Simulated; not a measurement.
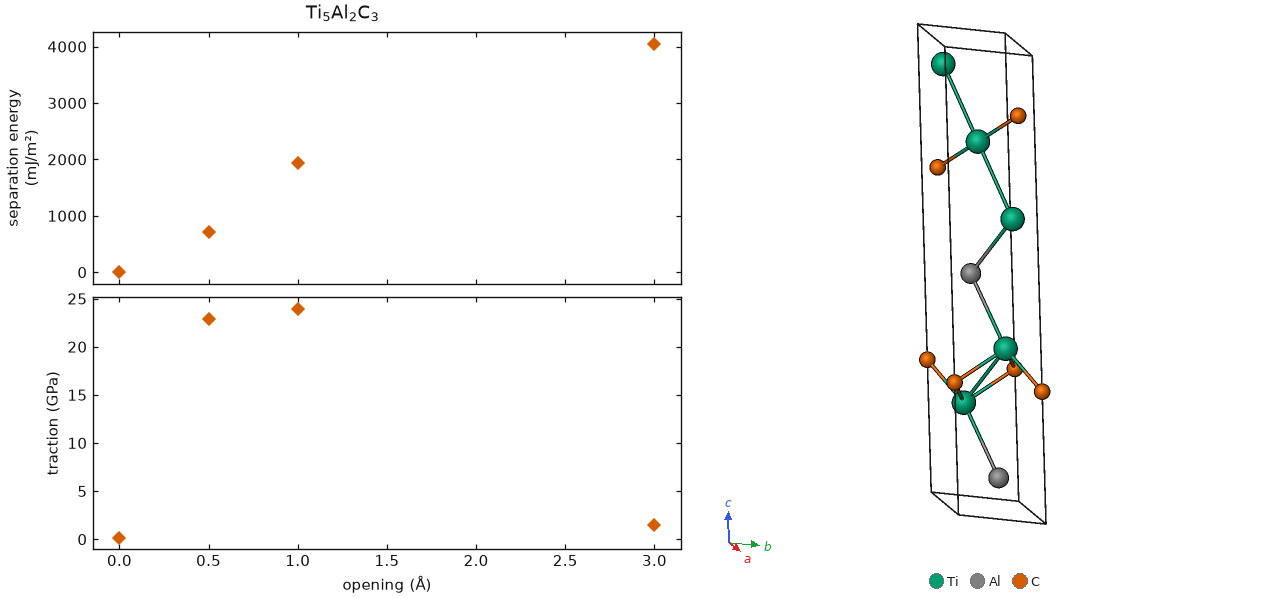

The plot gives the computed separation energy and traction against opening for Ti₅Al₂C₃, space group R-3m (No. 166). The cell is drawn beside the plot.

The given structure:
```yaml
crystal:
  lattice:
    - [-3.04559, 0.00000, 0.00000]
    - [-1.52279, -2.63756, 0.00000]
    - [1.52279, 0.87919, 16.07240]
  atoms:
    - { symbol: Ti, position: [0.50000, 0.50000, 0.78280] }
    - { symbol: Ti, position: [0.78462, 0.78462, 0.63667] }
    - { symbol: Ti, position: [0.69021, 0.69021, 0.35344] }
    - { symbol: Ti, position: [0.30979, 0.30979, 0.21216] }
    - { symbol: Ti, position: [0.21538, 0.21538, 0.92893] }
    - { symbol: Al, position: [0.59609, 0.59609, 0.07106] }
    - { symbol: Al, position: [0.40391, 0.40391, 0.49454] }
    - { symbol: C, position: [0.85989, 0.85989, 0.86248] }
    - { symbol: C, position: [0.14011, 0.14011, 0.70312] }
    - { symbol: C, position: [0.00000, 0.00000, 0.28280] }
```

Computed with an electronic-structure code: rigid opening of a crystal across a plane by lengthening cell vector c along the normal, one cut a cell, unrelaxed, by plane-wave density functional theory with PAW datasets, free energies less that of the undisturbed cell; scalar-relativistic. Level: PBEsol, no spin polarisation.

wave cutoff 420 eV; k mesh 15×15×3; occupations Gaussian; smearing width 0.15 eV; k shift (0, 0, 0) (mesh steps); start relaxed; height of the cut 0 (fraction of cell vector c).

> How does the separation energy vary with opening?

It rises from 0.0 mJ/m² at opening 0.0 Å to 4053.9 mJ/m² at 3.0 Å.

> What does the traction do across the range?

It goes from 0.17 GPa at opening 0.0 Å to 1.46 GPa at 3.0 Å, not monotonically, with a high of 23.93 GPa at 1.0 Å.

The computed values:

| opening (Å) | separation energy (mJ/m²) | traction (GPa) |
| --- | --- | --- |
| 0.0 | 0.0 | 0.17 |
| 0.5 | 715.5 | 22.87 |
| 1.0 | 1936.3 | 23.93 |
| 3.0 | 4053.9 | 1.46 |

Cost: 4 of the runs behind this (PBEsol single point; inputs of 10 atoms) needed 37 to 58 s of wall time each, on 2 threads of Arm Neoverse V2. Launch command: `dft run input.yaml --threads 2 --pin off --max-ram 5120MiB --backend cpu --events-out ev --progress --plain --runs-dir out`. The hosts were shared with other jobs. The program was a development build.
